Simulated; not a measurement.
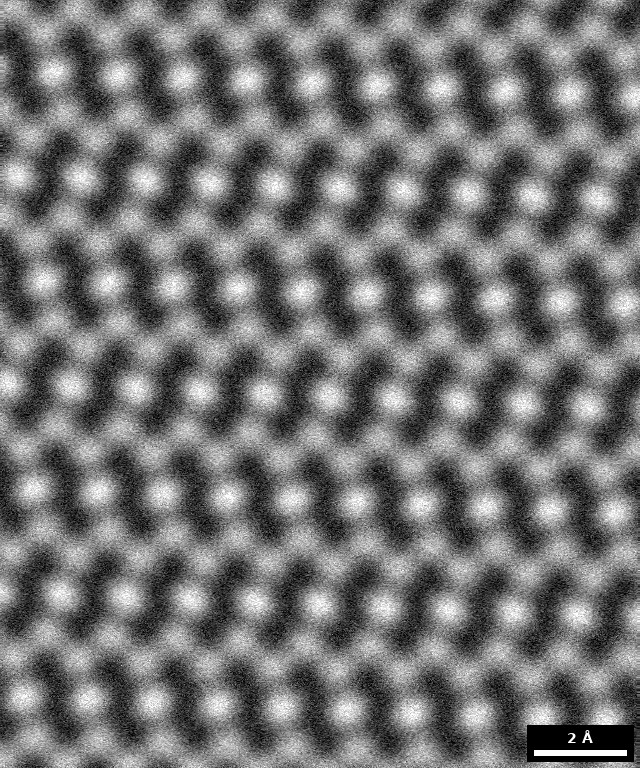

HRTEM-like image of MgF2 (P4_2/mnm, No. 136). Simulated in the weak-phase-object approximation with neutral-atom potentials: 300 kV, Cs = −20 µm, defocus +75 Å (negative is underfocus), defocus spread 12 Å, aperture 1.36 1/Å. Shot noise and a slight drift were added. Structure used: the geometry relaxed (final pressure about 11 GPa) with the program, DFT, PAW plane waves, pbe, spin-orbit.

Space group P4_2/mnm (No. 136). a = 4.560 Å, b = 4.560 Å, c = 2.976 Å, α = 90.00°, β = 90.00°, γ = 90.00°
| atom | site | symmetry | x | y | z |
| --- | --- | --- | --- | --- | --- |
| Mg | 2a | m.mm | 0.0000 | 0.0000 | 0.0000 |
| F | 4f | m.2m | 0.3014 | 0.3014 | 0.0000 |

### Along which zone axis is the crystal seen: [100], [201], [210] or [110]? (Directions equivalent by symmetry count as one.)

[201]. The projected cells are 2.72 × 2.72 Å, 114° for [100]; 1.41 × 4.56 Å, 90° for [201]; 2.04 × 2.98 Å, 90° for [210]; 2.98 × 3.22 Å, 90° for [110], and the image repeats as the [201] one does.

The run behind this (6 atoms in its input) took 34 s (wall time) on 2 threads of Arm Neoverse V2. Command: `dft run input.yaml --threads 2 --pin off --max-ram 3584MiB --backend cpu --events-out ev --progress --plain --runs-dir out`. The host was shared, and the program was a development build.
